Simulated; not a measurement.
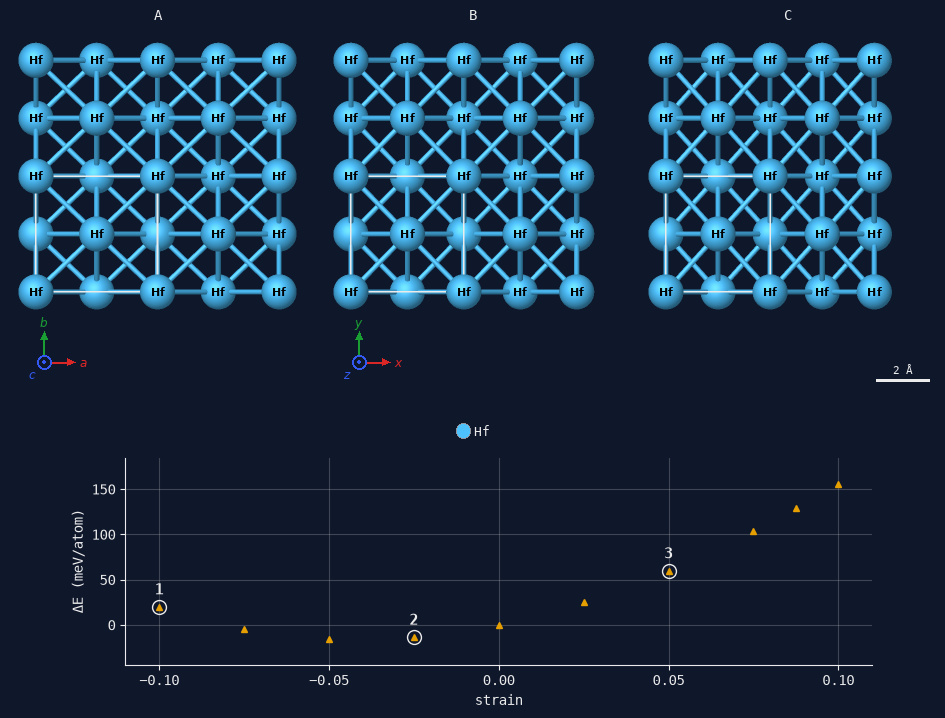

A scan of crystalline Hf (Fm-3m): the cell is strained along x alone, with the atoms kept at their fractional coordinates. x, y and z are the Cartesian axes of the input. The frames are shuffled; the numbered points of the plot belong to them. The picture is a ball-and-stick view of the conventional cell (4 times the calculation's cell), repeated 2 × 2 × 1 with one cell outlined, seen along the c axis. Lengths and directions refer to the drawn axes.

The calculation used DFT LDA, scalar-relativistic, plane waves, PAW. Set-up: plane-wave cutoff 420 eV; k-point mesh 18 × 18 × 18; occupations gaussian; smearing width 0.15 eV; no spin polarisation. Energies (free energies at the smearing named) are counted from the cell as listed in its source, which wasn't relaxed.

> Match the frames to the points.

Point 1 is frame C (the strain −0.10, 20.0 meV/atom); 2 is frame B (the strain −0.025, −13.5 meV/atom); 3 is frame A (the strain 0.05, 59.8 meV/atom). The lowest computed point lies at the strain −0.05 (−15.1 meV/atom). The unrelaxed reference is under a pressure of −5.7 GPa, which tilts the curve. The distortion takes the space group from Fm-3m to I4/mmm. At the strain −0.10 the cell of the drawing goes a 4.440 → 3.996 Å.

Timing: 9 of the runs behind this (LDA single point) needed 3.1 to 7.6 s of wall time each (median 6.7 s), on one thread (processor not recorded). The program was a development build.
